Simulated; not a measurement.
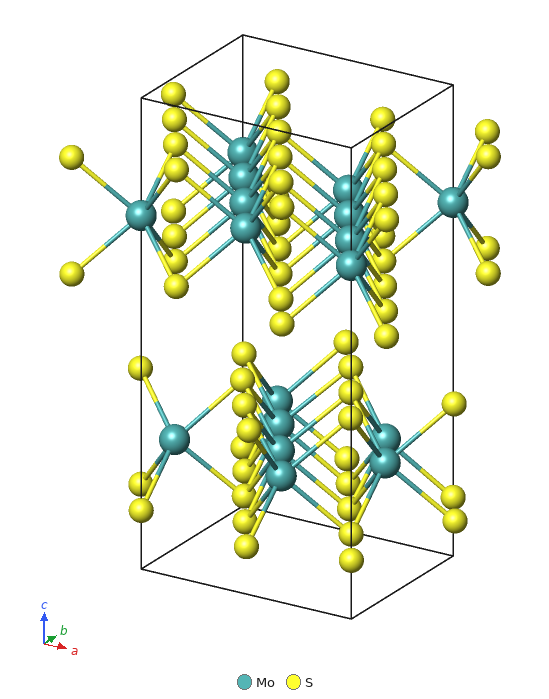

An orthographic ball-and-stick view of the structure, slightly off an axis. The box is the simulation cell; atoms on or close to its faces, edges and corners are drawn wherever they repeat. Some neighbours outside the box are added.

The cell is given by a = 8.31 Å, b = 8.31 Å, c = 12.59 Å, α = 90.00°, β = 90.00°, γ = 120.00°.

The bonds drawn are Mo–S up to 3.01 Å (cut-off distances).

The composition is Mo14S27.

Q: How many neighbours does S have, and of what kind?

A: Each S has three Mo in a trigonal pyramidal arrangement at about 2.4 Å.

Q: Describe the connectivity.

A: The contacts within bonding distance build MoS2 and Mo7S13 layers parallel to (001).

Origin of the cell: a structure listed in the Materials Project, repeated into a supercell with a point defect put in. The atoms were relaxed in a fixed cell with the program, DFT PBEsol, scalar-relativistic, plane waves, PAW.

The PBEsol relaxation behind this (41 atoms in its input) took 2 min (wall time) on 4 threads of Intel Xeon at 2.7 GHz, with a peak memory of 3.7 GiB. The host was shared, so the time is rough. The program was a development build.
